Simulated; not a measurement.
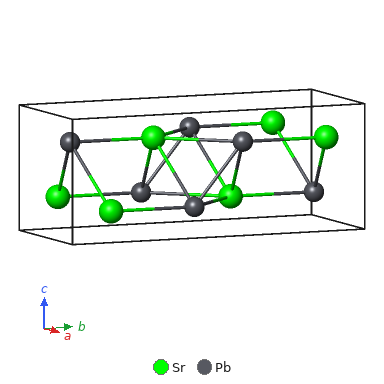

System: SrPb, space group Cmcm (No. 63). The picture shows the conventional cell.

The given structure:
```xyz
4
Lattice="2.5251 -6.1620 0.0000 2.5251 6.1620 0.0000 0.0000 0.0000 4.8621" Properties=species:S:1:pos:R:3 pbc="T T T"
Sr    2.5251   -4.5341    3.6465
Sr    2.5251    4.5341    1.2155
Pb    2.5251   -1.0202    3.6465
Pb    2.5251    1.0202    1.2155
```

How it was computed, with an electronic-structure code: volume and cell lengths of one structure relaxed by several density functionals; plane waves with PAW datasets, Γ-centred k mesh. All runs: no spin polarisation.

occupations Gaussian; smearing width 0.1 eV.

The space group named is that of the starting cell.

Describe the result: the volume by functional. The cases: PBE; PBEsol.

PBEsol gives 35.37 Å³/atom, PBE 37.39 Å³/atom.

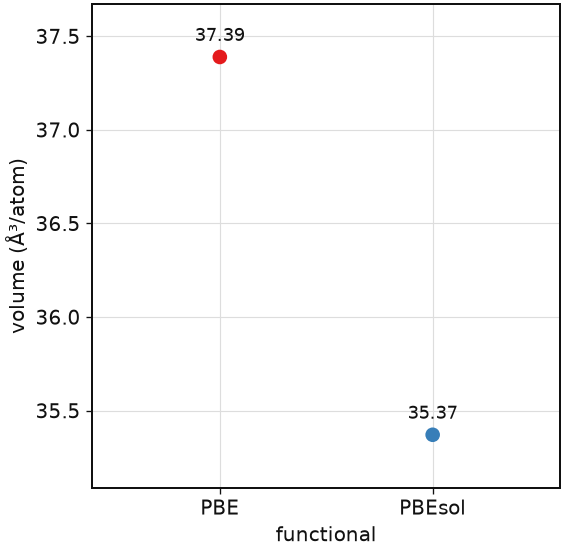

Timing: of two of the runs behind this (inputs of 4 atoms), the shorter took 10 min of wall time and the longer 13 min, on one thread of Intel Xeon at 2.5 GHz (Skylake/Cascade Lake). The hosts were shared, and the program was a development build.
